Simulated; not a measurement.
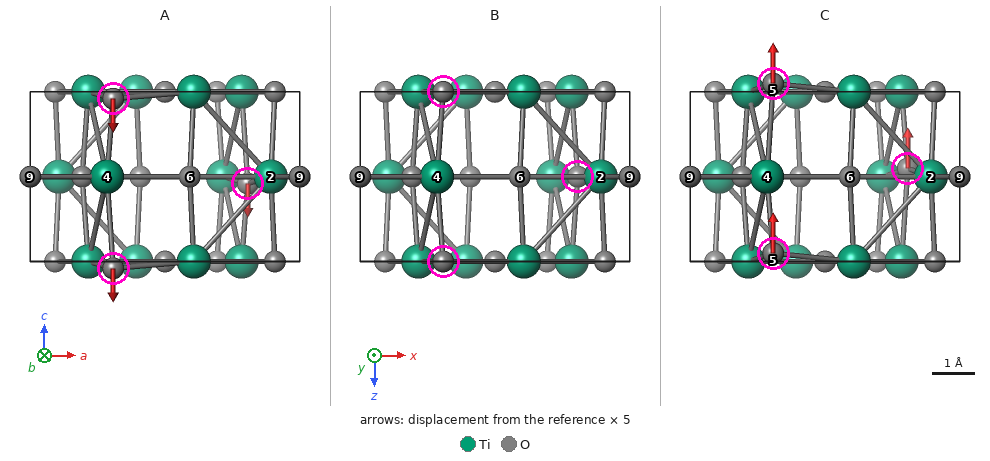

Solid Ti4O5 (I4/m): an O atom (one in each cell of 9 atoms) is moved along Cartesian [0 0 1], all else fixed. Style: ball-and-stick. Shown: the conventional cell (2 times the calculation's cell), along the b axis. The ringed atoms are those of the scanned coordinate. Red arrows: displacements from the reference. Lengths and directions refer to the drawn axes.

Computed with an electronic-structure code, DFT PBEsol, scalar-relativistic, plane waves, PAW. (plane-wave cutoff 420 eV; k-point mesh 12 × 12 × 12; occupations gaussian; smearing width 0.15 eV; no spin polarisation). Energies (free energies at the smearing named) are counted from the relaxed crystal.

**Order these geometries by energy, lowest first.**

Lowest first: B (the displacement 0.00 Å, 0.0 meV/cell), A (the displacement 0.1667 Å, 184.6 meV/cell), C (the displacement −0.20 Å, 270.2 meV/cell). Over the whole scan: the lowest computed point lies at the displacement 0.00 Å (0.0 meV/cell). At the ends of the scan the energy is 270.2 meV/cell (−0.20 Å) and 270.2 meV/cell (0.20 Å). A fit over the points gives a curvature at zero of about 13 eV/Å². The well is symmetric. At the highest point the shortest interatomic distance is 1.87 Å, against 1.99 Å in the reference. The distortion takes the space group from I4/m to P1.

Timing: 7 of the runs behind this (PBEsol single point; inputs of 9 atoms) took 9.7 to 56 s of wall time each (median 55 s), on 2 threads of AMD EPYC 9R45 (Zen 5). Launch command: `dft run input.yaml --threads 2 --pin off --max-ram 5120MiB --backend cpu --events-out ev --progress --plain --runs-dir out`. The hosts were shared, and the program was a development build.
